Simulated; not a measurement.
A series of calculations on Ag

### Relaxation

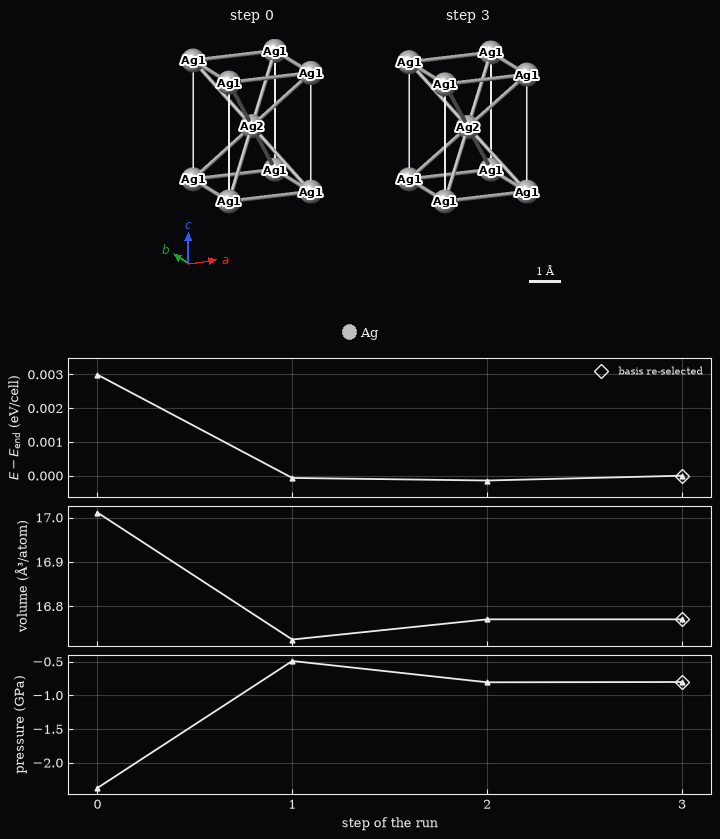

First and last geometry of a relaxation of a crystal of Ag (set up in I4/mmm), with the history of the run. The picture is a ball-and-stick view of the cell of the calculation, seen slightly off an axis.

Case: biaxial strain in the a-b plane of +1.5 %; c and atoms relaxed.

All numbers below come from DFT PBEsol, scalar-relativistic, plane waves, PAW. Settings: plane-wave cutoff 420 eV; k-point mesh 18 × 18 × 14; occupations gaussian; smearing width 0.1 eV; no spin polarisation; cell relaxed at fixed a, b, gamma; force threshold 0.008 eV/Å; at most 40 steps.

> Read the history and describe the run.

It converged. After 2 accepted moves (3 points after the start) the energy has fallen by 3.0 meV per cell of the calculation. All forces vanish by symmetry, so only the cell relaxes. Pressure: −2.37 GPa at the start and −0.80 GPa at the end. At 1 point the geometry stayed and the basis and grid were re-selected for the new cell (energy shift of 0.1 meV per cell of the calculation at most each time). The atoms keep their places relative to the cell (all moves are under 0.005 Å). Cell: a = b unchanged at 2.910 Å, c 4.018 → 3.961 Å (−1.4 %). Volume −1.4 %. Among the contacts that change: Ag1–Ag2 2.876 → 2.856 Å. The space group stays I4/mmm (No. 139). Cost: 34 s on 1 thread of Intel(R) Xeon(R) 6975P-C (Granite Rapids) (shared host), peak memory 0.61 GiB.

### Relaxation

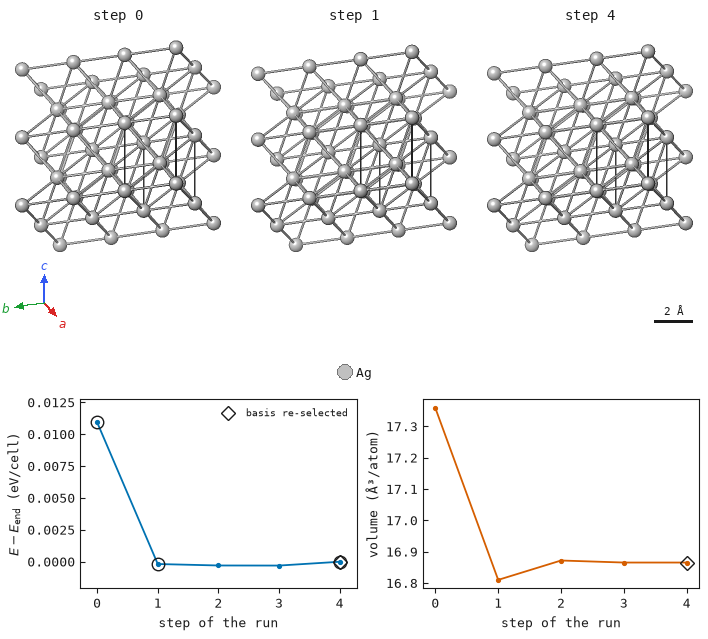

Frames of a relaxation of crystalline Ag (set up in I4/mmm), marked on the history of the run. A ball-and-stick model of the cell of the calculation, repeated 2 × 3 × 2 with one cell outlined, seen from a free direction.

Case: biaxial strain in the a-b plane of +3.0 %; c and atoms relaxed.

These are results of an electronic-structure code, DFT PBEsol, scalar-relativistic, plane waves, PAW, not measurements. Set-up: plane-wave cutoff 420 eV; k-point mesh 18 × 18 × 14; occupations gaussian; smearing width 0.1 eV; no spin polarisation; cell relaxed at fixed a, b, gamma; force threshold 0.008 eV/Å; at most 40 steps.

Question: What happens along the run?

Answer: No atom moves by more than 0.005 Å relative to the cell. Cell: a = b unchanged at 2.953 Å, c 3.981 → 3.868 Å (−2.8 %). Volume −2.8 %. Some distances before and after: Ag–Ag 2.885 → 2.846 Å. The space group stays I4/mmm (No. 139). After 3 accepted moves (4 points after the start) the energy has fallen by 10.9 meV per cell of the calculation. All forces vanish by symmetry, so only the cell relaxes. Pressure: −4.34 GPa at the start and −1.35 GPa at the end. At 1 point the geometry stayed and the basis and grid were re-selected for the new cell (energy shift of 0.3 meV per cell of the calculation at most each time). Cost: 44 s on 1 thread of Intel(R) Xeon(R) 6975P-C (Granite Rapids), with other jobs on the host, peak memory 0.61 GiB. Energy changes below include the shifts from bases selected anew. From step 0 to 1: volume −3.2 %, energy −11.1 meV per cell of the calculation. From step 1 to 4: volume +0.3 %, energy +0.2 meV per cell of the calculation.

| step | E − E(0), meV/atom | pressure, GPa | volume, Å³/atom | note |
| --- | --- | --- | --- | --- |
| 0 | 0.00 | -4.34 | 17.359 |  |
| 1 | -5.56 | -0.98 | 16.810 |  |
| 2 | -5.61 | -1.40 | 16.872 |  |
| 3 | -5.62 | -1.35 | 16.866 |  |
| 4 | -5.47 | -1.35 | 16.866 | same geometry, new basis |

### A change

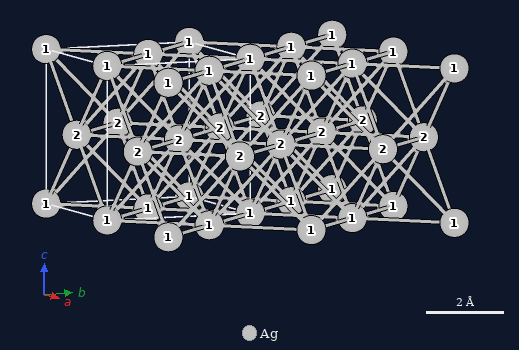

This is a crystal of Ag (set up in Fm-3m). Style: ball-and-stick. Shown: the conventional cell (2 times the calculation's cell), repeated 2 × 2 × 1 with one cell outlined, slightly off an axis. Lengths and directions refer to the drawn axes.

Theory: DFT PBEsol, scalar-relativistic, plane waves, PAW. Set-up: plane-wave cutoff 420 eV; k-point mesh 18 × 18 × 14; occupations gaussian; smearing width 0.1 eV; no spin polarisation.

Change: Biaxial strain in the a–b plane, +4.5 %, is applied. The c axis and the atoms are relaxed.

What does the calculation give for the changed structure?

Answer. Cell: a = b 4.054 → 4.237 Å (+4.5 %), c 4.054 → 3.777 Å (−6.8 %). Volume +1.7 %. The atoms keep their places relative to the cell (all moves are under 0.005 Å). Some distances before and after: Ag–Ag 2.867 → 2.838 to 2.996 Å. The space group (tolerance 0.01 Å) goes from Fm-3m (No. 225) to I4/mmm (No. 139). It costs 13.9 meV per atom. The pressure goes from 0.0 to −1.7 GPa. The principal stresses (compression positive) are 0.0 GPa along c and −2.6 GPa across it.

Drawn alike, the variant:

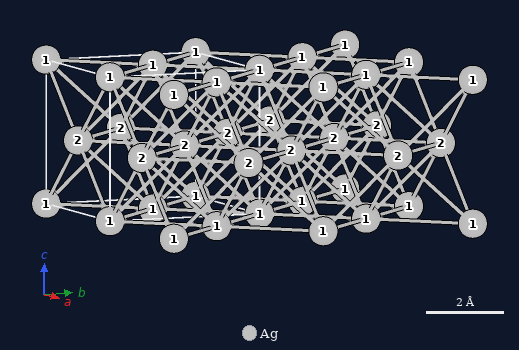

### Series

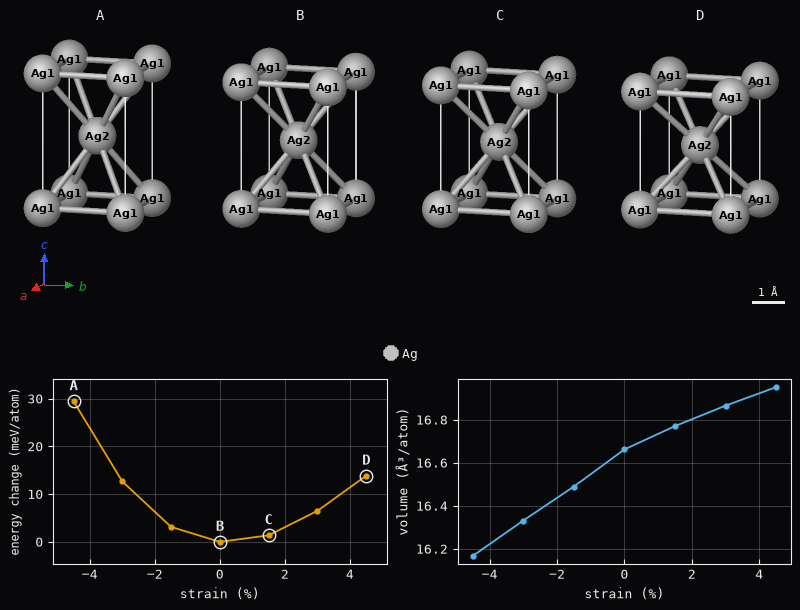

Members of a series of calculations on crystalline Ag (set up in Fm-3m), marked on the first curve. The picture is a ball-and-stick view of the cell of the calculation, seen slightly off an axis.

All numbers below come from DFT PBEsol, scalar-relativistic, plane waves, PAW. (plane-wave cutoff 420 eV; k-point mesh 18 × 18 × 14; occupations gaussian; smearing width 0.1 eV; no spin polarisation)

Describe the series.

Answer. Biaxial strain in the a–b plane, c and atoms relaxed. A (strain −4.5 %): energy change 29.5 meV/atom, volume 16.17 Å³ per atom. B (strain 0.0 %): energy change 0.0 meV/atom, volume 16.66 Å³ per atom. C (strain 1.5 %): energy change 1.4 meV/atom, volume 16.77 Å³ per atom. D (strain 4.5 %): energy change 13.9 meV/atom, volume 16.95 Å³ per atom. The rest compares A with D. The volume changes by +4.9 %, with a = b 2.738 → 2.996 Å (+9.4 %), c 4.314 → 3.777 Å (−12.4 %). Near-neighbour distances before and after: Ag–Ag 2.738 → 2.996 Å, Ag–Ag 2.898 → 2.838 Å.
